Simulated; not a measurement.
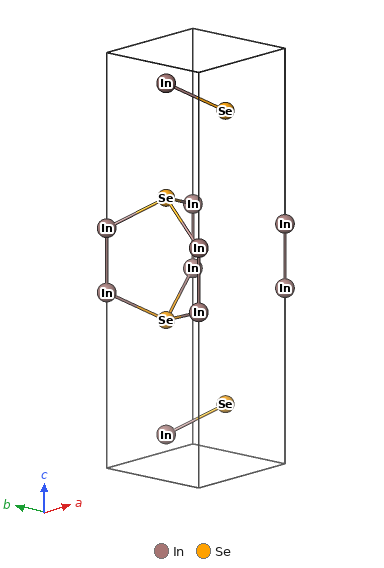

A ball-and-stick rendering, viewed from a general direction. The conventional unit cell is drawn as a box.

Cell dimensions are a = 4.05 Å, b = 4.05 Å, c = 18.05 Å, α = 90.00°, β = 90.00°, γ = 120.00°.

Pairs joined by sticks: In–In up to 3.01 Å, In–Se up to 3.34 Å (cut-off distances).

Question: What is the chemical formula?

Answer: InSe. The cell holds 4 In, 4 Se, counting shared atoms by their share.

Question: Name the space group.

Answer: P-6m2 (No. 187), with In on 2g, In on 2h, Se on 2i and Se on 2h.

Question: Describe the environment of the Se atoms.

Answer: Three In in a trigonal pyramidal arrangement at about 2.7 Å.

Question: Describe the connectivity.

Answer: The contacts within bonding distance build InSe layers parallel to (001).

Provenance: a structure listed in the Materials Project. Earlier steps of the study, as a rule a relaxation of our own, may have changed the cell and positions, so they can lie some per cent off the listed ones. It was run through an electronic-structure code as a DFT input.

Time and hardware: a run of the r2SCAN single point behind this (8 atoms in its input) took 11 s of wall time on 2 threads of Arm Neoverse V2, with a peak memory of 0.93 GiB. The host was shared, and the program was a development build.
